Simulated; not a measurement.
# Geometry relaxation of BaSnF4 (part 1 of 3)

- system: BaSnF4 (P4/nmm, 12 atoms in the cell)
- method: DFT PBE, scalar-relativistic, plane waves, PAW, no spin polarisation

The structure derives from a Materials Project entry.

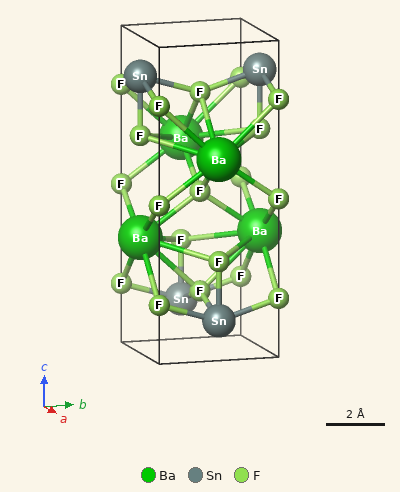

Fig. 1: The starting structure (ball-and-stick view of the cell of the calculation, seen slightly off an axis).

The input
```yaml
crystal:
  lattice:
    - [4.33358361, 0.0, 0.0]
    - [0.0, 4.33358361, 0.0]
    - [0.0, 0.0, 11.15426769]
  atoms:
    - { symbol: Ba, position: [0.0, 0.5, 0.63492613] }
    - { symbol: Ba, position: [0.5, 0.0, 0.36507387] }
    - { symbol: Sn, position: [0.0, 0.5, 0.12607481] }
    - { symbol: Sn, position: [0.5, 0.0, 0.87392519] }
    - { symbol: F, position: [0.0, 0.0, 0.81433391] }
    - { symbol: F, position: [0.5, 0.5, 0.81433391] }
    - { symbol: F, position: [0.5, 0.5, 0.18566609] }
    - { symbol: F, position: [0.0, 0.0, 0.18566609] }
    - { symbol: F, position: [0.0, 0.0, 0.5] }
    - { symbol: F, position: [0.5, 0.5, 0.5] }
    - { symbol: F, position: [0.0, 0.5, 0.31282876] }
    - { symbol: F, position: [0.5, 0.0, 0.68717124] }
basis:
  ecutwfc: 420
kpoints:
  mp_grid: { grid: [6, 6, 2] }
hamiltonian:
  xc: pbe
scf:
  occupations: { method: gaussian, width: 0.02 }
output:
  forces: true
  stress: true
  eigenvalues: true
relax:
  adjacent_minimum: "off"
  f_tol: 0.005
  max_steps: 80
  cell: { stress_tol: 0.05 }
```

Run on 4 threads of Arm Neoverse V1, 24 GiB of memory available, shared host.

Run as:
```bash
dft run input.yaml --threads 4 --pin off --max-ram 10240MiB --backend cpu --events-out ev --progress --plain --runs-dir out
```

Log
```
Engine: dft, aarch64-unknown-linux-gnu
Pseudopotentials: kind: paw
Pseudopotential: Ba, paw, valence charge 10, recommended cutoff 420 eV (normal), Ba.paw
Pseudopotential: Sn, paw, valence charge 14, recommended cutoff 420 eV (normal), Sn.paw
Pseudopotential: F, paw, valence charge 7, recommended cutoff 420 eV (normal), F.paw
Functional definition: PBE
  parameter kappa = 0.804
  parameter beta = 0.06672455060314922
  exchange = pbe_x(kappa = kappa, mu = beta*pi^2/3)
  correlation = pbe_c(beta = beta)
Crystal: 12 atoms, lattice volume = 209.477 Å³
Basis set: ecut = 420 eV, 4125 PW (Γ), exchange–correlation on 60×60×150 points (8 copies of the dense FFT grid, shifted against one another)
Bands: 64, of which v1, the nominal top of the filled ones, is band 52 counted from 1 (51 counted from 0)
Symmetry: 16 space group operations
Space group: P4/nmm (ITA 129), of the structure as read, at distance tolerance 5.9e-5 Å
k-points: 20 of 72
Non-local potential: Ba, projectors of the file, l = 0: 3, l = 1: 2, l = 2: 2, l = 3: 2
Non-local potential: Sn, projectors of the file, l = 0: 2, l = 1: 2, l = 2: 2, l = 3: 2
Non-local potential: F, projectors of the file, l = 0: 2, l = 1: 2, l = 2: 1
PAW form: soft (Blöchl's): semilocal exchange-correlation on the pseudo side does not see the compensation charge
PAW one-centre angular grid: Ba, 194 points (default); XC on 64 Gauss nodes
PAW one-centre angular grid: Sn, 590 points (default); XC on 64 Gauss nodes
PAW one-centre angular grid: F, 110 points (default); XC on 64 Gauss nodes
Initial density: superposition of atomic densities (neutral atoms: chi_scale 0, normalization atom), corrected by the library's trained network
Initial wavefunctions: pseudopotential atomic-orbital guess
Functional: x = pbe(κ = 0.804, μ = 0.2195149727645171), c = pbe(β = 0.06672455060314922)
SCF iter   1: F=—  HF=-30429.218192 eV  |F-HF|=—  |Δ(HF+E_count)|=         —  Δρ=2.03e-3  dr2=1.04e-2  ethr=1.77e-3  ⟨swp⟩=8.4  Hψ=6230  notcnv=0  defer=6
preconditioner: auto → Resta (q_TF=auto, 2.428 Å⁻¹)  ε∞=3.2  [insulator: Δε(μ)=3.612 eV  Ē_g=17.645 eV  σ=0.020 eV  W_gap=1.00  n_scr=56 (ndim 8)  ℏωp=26.2 eV  f_vac=0.064  D(μ)=0.00/eV (n_scr^D=0)  ε∞_Penn≈3.2]
SCF iter   2: F=—  HF=-30429.218619 eV  |F-HF|=—  |Δ(HF+E_count)|=   4.28e-4  Δρ=1.30e-3  dr2=2.20e-3  ethr=1.00e-5  ⟨swp⟩=2.5  Hψ=2217  notcnv=0  defer=129
SCF iter   3: F=—  HF=-30429.218861 eV  |F-HF|=—  |Δ(HF+E_count)|=   2.41e-4  Δρ=4.73e-4  dr2=5.68e-4  ethr=2.11e-6  ⟨swp⟩=2.0  Hψ=2026  notcnv=0  defer=129
SCF iter   4: F=—  HF=-30429.219119 eV  |F-HF|=—  |Δ(HF+E_count)|=   2.58e-4  Δρ=1.49e-4  dr2=5.76e-5  ethr=5.46e-7  ⟨swp⟩=2.0  Hψ=1807  notcnv=0  defer=129
SCF iter   5: F=—  HF=-30429.219308 eV  |F-HF|=—  |Δ(HF+E_count)|=   1.89e-4  Δρ=6.54e-5  dr2=6.26e-6  ethr=5.54e-8  ⟨swp⟩=2.0  Hψ=1772  notcnv=0  defer=129
SCF iter   6: F=—  HF=-30429.219311 eV  |F-HF|=—  |Δ(HF+E_count)|=   2.87e-6  Δρ=3.45e-5  dr2=1.74e-6  ethr=6.01e-9  ⟨swp⟩=2.0  Hψ=2151  notcnv=0  defer=129
SCF iter   7: F=-30429.219311 eV  HF=-30429.219311 eV  |F-HF|=7.39e-8  |Δ(HF+E_count)|=   3.34e-8  Δρ=6.84e-6  dr2=7.34e-8  ethr=9.62e-11  ⟨swp⟩=10.6  Hψ=7531  notcnv=0
SCF 1 converged in 7 iterations: F = -30429.219311 eV  dr2 = 7.34e-8
  greatest PAW one-centre occupation: 0.994 electrons in one spin orbital (limit 2), on the Sn atom at site 3 (counted from 0), in its partial waves of l = 2
relax step   1: F+E_penalty+E_count = -30429.21931107 eV  Δ(F+E_penalty+E_count) = +0.000e0 eV  max|allowed force component| = 3.123e-1 eV/Å  Δτ_max = 0.0000 Å  P = +2.603 GPa  Ω = 209.477 Å³  (7 SCF iters, dr2 threshold 1.00e-7 eV, accepted)
Crystal: 12 atoms, lattice volume = 227.729 Å³
Basis set: ecut = 420 eV, 4503 PW (Γ), exchange–correlation on 60×60×150 points (8 copies of the dense FFT grid, shifted against one another)
Initial density: handed on by an earlier stage of this run
Initial wavefunctions: those handed on with the density
iter 1 solved again at ethr=4.96e-4 eV; its pass at ethr=3.10e-3 eV (dr2=5.16e-1 eV) is discarded
SCF iter   1: F=—  HF=-30429.214975 eV  |F-HF|=—  |Δ(HF+E_count)|=         —  Δρ=1.22e-2  dr2=5.19e-1  ethr=4.96e-4  ⟨swp⟩=2.6  Hψ=6478  notcnv=0
preconditioner: auto → Resta (q_TF=auto, 2.394 Å⁻¹)  ε∞=3.1  [insulator: Δε(μ)=3.690 eV  Ē_g=17.327 eV  σ=0.020 eV  W_gap=1.00  n_scr=56 (ndim 8)  ℏωp=25.1 eV  f_vac=0.093  D(μ)=0.00/eV (n_scr^D=0)  ε∞_Penn≈3.1]
SCF iter   2: F=—  HF=-30429.086146 eV  |F-HF|=—  |Δ(HF+E_count)|=   1.29e-1  Δρ=6.45e-3  dr2=8.54e-2  ethr=4.96e-4  ⟨swp⟩=4.0  Hψ=2614  notcnv=0
SCF iter   3: F=—  HF=-30429.066849 eV  |F-HF|=—  |Δ(HF+E_count)|=   1.93e-2  Δρ=2.64e-3  dr2=1.92e-2  ethr=8.21e-5  ⟨swp⟩=3.1  Hψ=2659  notcnv=0  defer=122
SCF iter   4: F=—  HF=-30429.063818 eV  |F-HF|=—  |Δ(HF+E_count)|=   3.03e-3  Δρ=8.22e-4  dr2=1.74e-3  ethr=1.85e-5  ⟨swp⟩=2.8  Hψ=2100  notcnv=0  defer=122
SCF iter   5: F=—  HF=-30429.064226 eV  |F-HF|=—  |Δ(HF+E_count)|=   4.07e-4  Δρ=2.11e-4  dr2=7.59e-5  ethr=1.67e-6  ⟨swp⟩=2.0  Hψ=2161  notcnv=0  defer=122
SCF iter   6: F=—  HF=-30429.064324 eV  |F-HF|=—  |Δ(HF+E_count)|=   9.82e-5  Δρ=9.97e-5  dr2=1.22e-5  ethr=7.30e-8  ⟨swp⟩=2.0  Hψ=2224  notcnv=0  defer=122
SCF iter   7: F=—  HF=-30429.064331 eV  |F-HF|=—  |Δ(HF+E_count)|=   6.82e-6  Δρ=4.67e-5  dr2=3.39e-6  ethr=1.18e-8  ⟨swp⟩=2.0  Hψ=2151  notcnv=0  defer=122
SCF iter   8: F=-30429.064332 eV  HF=-30429.064331 eV  |F-HF|=2.54e-7  |Δ(HF+E_count)|=   7.48e-7  Δρ=7.42e-6  dr2=1.39e-7  ethr=1.15e-9  ⟨swp⟩=12.2  Hψ=7801  notcnv=0
SCF 2 converged in 8 iterations: F = -30429.064332 eV  dr2 = 1.39e-7
relax step   2: F+E_penalty+E_count = -30429.06433171 eV  Δ(F+E_penalty+E_count) = +1.550e-1 eV  max|allowed force component| = 8.367e-1 eV/Å  Δτ_max = 0.1161 Å  P = -1.173 GPa  Ω = 227.729 Å³  energy of the carried Pulay correction = -5.337e-2 eV  (8 SCF iters, dr2 threshold 1.20e-6 eV, rejected (line search))
[... from here on the SCF iterations and repeated set-up lines of each step are left out, up to the last step ...]
SCF 3 converged in 12 iterations: F = -30429.269773 eV  dr2 = 1.30e-11
relax step   3: F+E_penalty+E_count = -30429.26977345 eV  Δ(F+E_penalty+E_count) = -5.046e-2 eV  max|allowed force component| = 9.173e-2 eV/Å  Δτ_max = 0.0724 Å  P = +0.201 GPa  Ω = 219.827 Å³  energy of the carried Pulay correction = -3.082e-2 eV  (12 SCF iters, accepted)
SCF 4 converged in 6 iterations: F = -30429.269518 eV  dr2 = 1.97e-7
relax step   4: F+E_penalty+E_count = -30429.26951767 eV  Δ(F+E_penalty+E_count) = +2.558e-4 eV  max|allowed force component| = 8.554e-2 eV/Å  Δτ_max = 0.0311 Å  P = -0.064 GPa  Ω = 220.876 Å³  energy of the carried Pulay correction = -3.386e-2 eV  (6 SCF iters, dr2 threshold 5.26e-7 eV, accepted)
SCF 5 converged in 5 iterations: F = -30429.269594 eV  dr2 = 1.50e-7
relax step   5: F+E_penalty+E_count = -30429.26959406 eV  Δ(F+E_penalty+E_count) = -7.640e-5 eV  max|allowed force component| = 3.224e-2 eV/Å  Δτ_max = 0.0072 Å  P = +0.003 GPa  Ω = 220.983 Å³  energy of the carried Pulay correction = -3.417e-2 eV  (5 SCF iters, dr2 threshold 4.57e-7 eV, accepted)
SCF 6 converged in 5 iterations: F = -30429.269394 eV  dr2 = 9.91e-9
relax step   6: F+E_penalty+E_count = -30429.26939368 eV  Δ(F+E_penalty+E_count) = +2.004e-4 eV  max|allowed force component| = 5.115e-3 eV/Å  Δτ_max = 0.0016 Å  P = +0.007 GPa  Ω = 221.097 Å³  energy of the carried Pulay correction = -3.450e-2 eV  (5 SCF iters, dr2 threshold 6.50e-8 eV, accepted)
SCF 7 converged in 6 iterations: F = -30429.269444 eV  dr2 = 4.41e-10
relax step   7: F+E_penalty+E_count = -30429.26944381 eV  Δ(F+E_penalty+E_count) = -5.013e-5 eV  max|allowed force component| = 2.123e-3 eV/Å  Δτ_max = 0.0009 Å  P = +0.003 GPa  Ω = 221.085 Å³  energy of the carried Pulay correction = -3.446e-2 eV  (6 SCF iters, dr2 threshold 1.64e-9 eV, accepted)
SCF 8 converged in 8 iterations: F = -30429.317674 eV  dr2 = 3.28e-11
relax step   8: F+E_penalty+E_count = -30429.31767448 eV  Δ(F+E_penalty+E_count) = -4.823e-2 eV  max|allowed force component| = 2.127e-3 eV/Å  Δτ_max = 0.0000 Å  P = +0.411 GPa  Ω = 221.085 Å³  stress off target by 4.29e-1 GPa  SCF on the basis re-selected at this cell (its energy is not comparable with the rows above)  (8 SCF iters)
SCF 9 converged in 7 iterations: F = -30429.313073 eV  dr2 = 3.43e-7
relax step   9: F+E_penalty+E_count = -30429.31307262 eV  Δ(F+E_penalty+E_count) = +4.602e-3 eV  max|allowed force component| = 2.767e-2 eV/Å  Δτ_max = 0.0471 Å  P = +0.121 GPa  Ω = 224.282 Å³  energy of the carried Pulay correction = -9.588e-3 eV  (7 SCF iters, dr2 threshold 4.60e-7 eV, accepted)
SCF 10 converged in 8 iterations: F = -30429.307846 eV  dr2 = 9.40e-9
relax step  10: F+E_penalty+E_count = -30429.30784608 eV  Δ(F+E_penalty+E_count) = +5.227e-3 eV  max|allowed force component| = 1.282e-2 eV/Å  Δτ_max = 0.0212 Å  P = -0.026 GPa  Ω = 226.224 Å³  energy of the carried Pulay correction = -1.586e-2 eV  (8 SCF iters, dr2 threshold 5.31e-8 eV, accepted)
SCF 11 converged in 6 iterations: F = -30429.307738 eV  dr2 = 3.89e-9
relax step  11: F+E_penalty+E_count = -30429.30773774 eV  Δ(F+E_penalty+E_count) = +1.083e-4 eV  max|allowed force component| = 1.319e-2 eV/Å  Δτ_max = 0.0040 Å  P = -0.008 GPa  Ω = 226.257 Å³  energy of the carried Pulay correction = -1.598e-2 eV  (6 SCF iters, dr2 threshold 1.03e-8 eV, accepted)
SCF 12 converged in 6 iterations: F = -30429.307446 eV  dr2 = 5.16e-9
relax step  12: F+E_penalty+E_count = -30429.30744566 eV  Δ(F+E_penalty+E_count) = +2.921e-4 eV  max|allowed force component| = 2.546e-3 eV/Å  Δτ_max = 0.0040 Å  P = +0.005 GPa  Ω = 226.356 Å³  energy of the carried Pulay correction = -1.630e-2 eV  (6 SCF iters, dr2 threshold 1.09e-8 eV, accepted)
SCF 13 converged in 6 iterations: F = -30429.325717 eV  dr2 = 9.16e-11
relax step  13: F+E_penalty+E_count = -30429.32571682 eV  Δ(F+E_penalty+E_count) = -1.827e-2 eV  max|allowed force component| = 2.624e-3 eV/Å  Δτ_max = 0.0000 Å  P = +0.072 GPa  Ω = 226.356 Å³  stress off target by 1.44e-1 GPa  SCF on the basis re-selected at this cell (its energy is not comparable with the rows above)  (6 SCF iters)
SCF 14 converged in 8 iterations: F = -30429.322358 eV  dr2 = 5.49e-9
relax step  14: F+E_penalty+E_count = -30429.32235848 eV  Δ(F+E_penalty+E_count) = +3.358e-3 eV  max|allowed force component| = 5.906e-3 eV/Å  Δτ_max = 0.0202 Å  P = +0.008 GPa  Ω = 227.807 Å³  energy of the carried Pulay correction = -4.110e-3 eV  (8 SCF iters, dr2 threshold 5.18e-8 eV, accepted)
SCF 15 converged in 8 iterations: F = -30429.320762 eV  dr2 = 1.77e-9
relax step  15: F+E_penalty+E_count = -30429.32076233 eV  Δ(F+E_penalty+E_count) = +1.596e-3 eV  max|allowed force component| = 5.494e-3 eV/Å  Δτ_max = 0.0105 Å  P = +0.009 GPa  Ω = 228.365 Å³  energy of the carried Pulay correction = -5.754e-3 eV  (8 SCF iters, dr2 threshold 2.18e-9 eV, accepted)
SCF 16 converged in 6 iterations: F = -30429.320828 eV  dr2 = 9.77e-10
relax step  16: F+E_penalty+E_count = -30429.32082802 eV  Δ(F+E_penalty+E_count) = -6.569e-5 eV  max|allowed force component| = 9.034e-4 eV/Å  Δτ_max = 0.0015 Å  P = -0.001 GPa  Ω = 228.345 Å³  energy of the carried Pulay correction = -5.695e-3 eV  (6 SCF iters, dr2 threshold 1.89e-9 eV, accepted)
SCF 17 converged in 6 iterations: F = -30429.326590 eV  dr2 = 4.37e-11
relax step  17: F+E_penalty+E_count = -30429.32658977 eV  Δ(F+E_penalty+E_count) = -5.762e-3 eV  max|allowed force component| = 4.632e-4 eV/Å  Δτ_max = 0.0000 Å  P = +0.013 GPa  Ω = 228.345 Å³  stress off target by 5.49e-2 GPa  SCF on the basis re-selected at this cell (its energy is not comparable with the rows above)  (6 SCF iters)
SCF 18 converged in 8 iterations: F = -30429.325601 eV  dr2 = 2.55e-10
relax step  18: F+E_penalty+E_count = -30429.32560143 eV  Δ(F+E_penalty+E_count) = +9.883e-4 eV  max|allowed force component| = 1.459e-2 eV/Å  Δτ_max = 0.0063 Å  P = +0.032 GPa  Ω = 228.745 Å³  energy of the carried Pulay correction = -1.104e-3 eV  (8 SCF iters, dr2 threshold 7.53e-9 eV, accepted)
SCF 19 converged in 7 iterations: F = -30429.324668 eV  dr2 = 7.92e-9
relax step  19: F+E_penalty+E_count = -30429.32466850 eV  Δ(F+E_penalty+E_count) = +9.329e-4 eV  max|allowed force component| = 4.462e-3 eV/Å  Δτ_max = 0.0060 Å  P = +0.011 GPa  Ω = 229.094 Å³  energy of the carried Pulay correction = -2.086e-3 eV  (7 SCF iters, dr2 threshold 1.33e-8 eV, accepted)
iter 1 solved again at ethr=5.26e-7 eV; its pass at ethr=3.10e-3 eV (dr2=5.47e-4 eV) is discarded
SCF iter   1: F=—  HF=-30429.325727 eV  |F-HF|=—  |Δ(HF+E_count)|=         —  Δρ=4.15e-5  dr2=3.98e-7  ethr=5.26e-7  ⟨swp⟩=3.6  Hψ=9444  notcnv=0
eigensolver tolerance schedule: the retry pair's looser diagonalisation over-reported the residual by 1370.85 of it (diagonalisation noise at 0.30 of the residual, at the tolerance the schedule requests for it); recorded, not acted on — ethr = c·dr2/N_el stays at c = 1.0e-1
preconditioner: auto → Resta (q_TF=auto, 2.392 Å⁻¹)  ε∞=3.1  [insulator: Δε(μ)=3.873 eV  Ē_g=17.358 eV  σ=0.020 eV  W_gap=1.00  n_scr=56 (ndim 8)  ℏωp=25.0 eV  f_vac=0.126  D(μ)=0.00/eV (n_scr^D=0)  ε∞_Penn≈3.1]
SCF iter   2: F=—  HF=-30429.326660 eV  |F-HF|=—  |Δ(HF+E_count)|=   9.34e-4  Δρ=2.07e-5  dr2=1.51e-7  ethr=3.83e-10  ⟨swp⟩=3.0  Hψ=2612  notcnv=0
SCF iter   3: F=—  HF=-30429.326671 eV  |F-HF|=—  |Δ(HF+E_count)|=   1.11e-5  Δρ=9.04e-6  dr2=1.82e-8  ethr=1.45e-10  ⟨swp⟩=2.0  Hψ=1744  notcnv=0
SCF iter   4: F=—  HF=-30429.326674 eV  |F-HF|=—  |Δ(HF+E_count)|=   2.33e-6  Δρ=1.15e-6  dr2=1.71e-9  ethr=1.75e-11  ⟨swp⟩=2.0  Hψ=2255  notcnv=0
SCF iter   5: F=—  HF=-30429.326674 eV  |F-HF|=—  |Δ(HF+E_count)|=  4.15e-10  Δρ=3.65e-7  dr2=2.14e-10  ethr=1.65e-12  ⟨swp⟩=2.0  Hψ=2210  notcnv=0
SCF iter   6: F=-30429.326674 eV  HF=-30429.326674 eV  |F-HF|=1.09e-11  |Δ(HF+E_count)|=  2.95e-10  Δρ=1.31e-7  dr2=2.62e-11  ethr=1.00e-12  ⟨swp⟩=5.0  Hψ=4581  notcnv=0
SCF 20 converged in 6 iterations: F = -30429.326674 eV  dr2 = 2.62e-11
relax step  20: F+E_penalty+E_count = -30429.32667362 eV  Δ(F+E_penalty+E_count) = -2.005e-3 eV  max|allowed force component| = 4.687e-3 eV/Å  Δτ_max = 0.0000 Å  P = +0.016 GPa  Ω = 229.094 Å³  stress off target by 4.00e-2 GPa  SCF on the basis re-selected at this cell (its energy is not comparable with the rows above)  (6 SCF iters)
```

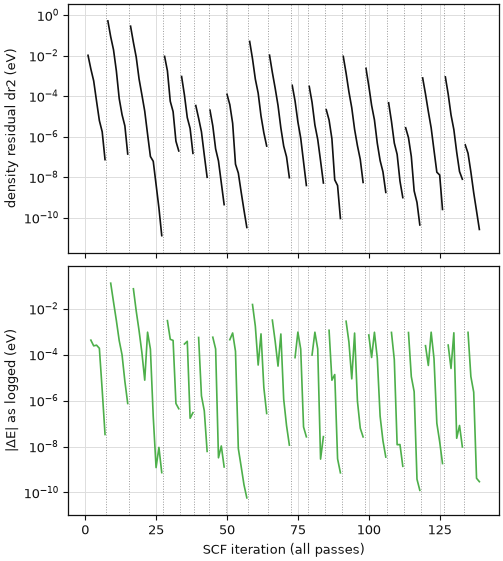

Fig. 2: Convergence of the self-consistent field: density residual dr2 and size of the energy change against the SCF iteration. The dotted lines part the SCF passes of the relaxation: geometry steps, rejected trials and re-solves on a re-selected basis. The 20 passes take 5 to 12 iterations each, 139 in all.

Run time: the PBE cell relaxation behind this (12 atoms in its input) needed 2.1 min (wall time) on 4 threads of Arm Neoverse V1. The machine was shared with other jobs. The program was a development build.
